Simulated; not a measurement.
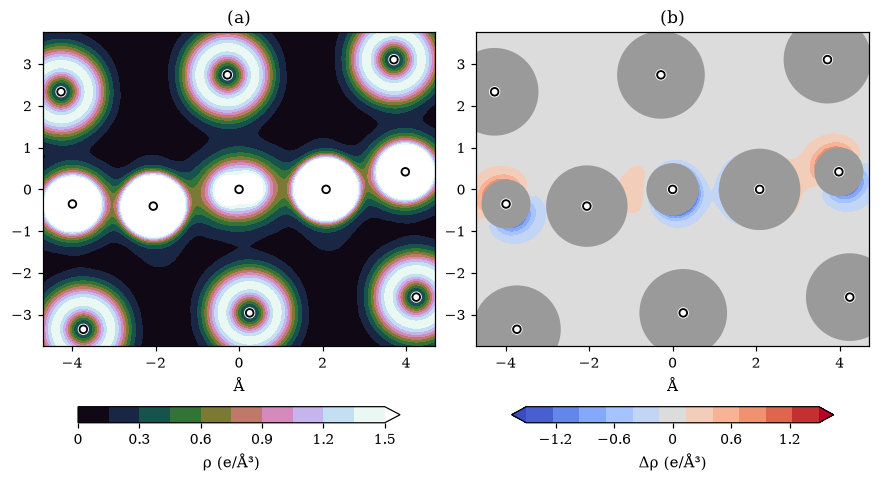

A point defect in BaTiO3, in a 40-site supercell (relaxed): (a) valence pseudo-density and (b) its difference from the perfect crystal, on a plane through the defect site (centre) and two of its neighbours; periodic copies of the defect may show near the edges. Circles mark nuclei; grey discs cover the cores in (b).

Host space group R3m; k mesh 3×3×3, Gaussian smearing of 0.05 eV; spin-polarised. Periodic copies of the defect are only 8.0 Å apart, so its states may overlap. The defect started at one place with small seeded moments; other sites and spin states weren't tried.

These are results of an electronic-structure code, DFT PBE, scalar-relativistic, plane waves, PAW, not measurements.

**Which defect is it: an oxygen vacancy, interstitial H or C on an oxygen site?**

C on an oxygen site: the site holds an atom whose density differs from that of its host twins. Counted by group (filled d shells left out), the cell holds 2 valence electrons fewer than the perfect one, and a moment of 2.0 μB.

Run times: 11 min (neutral defect) and 34 s (perfect supercell), on 4 threads of Arm Neoverse N1, on a shared host.
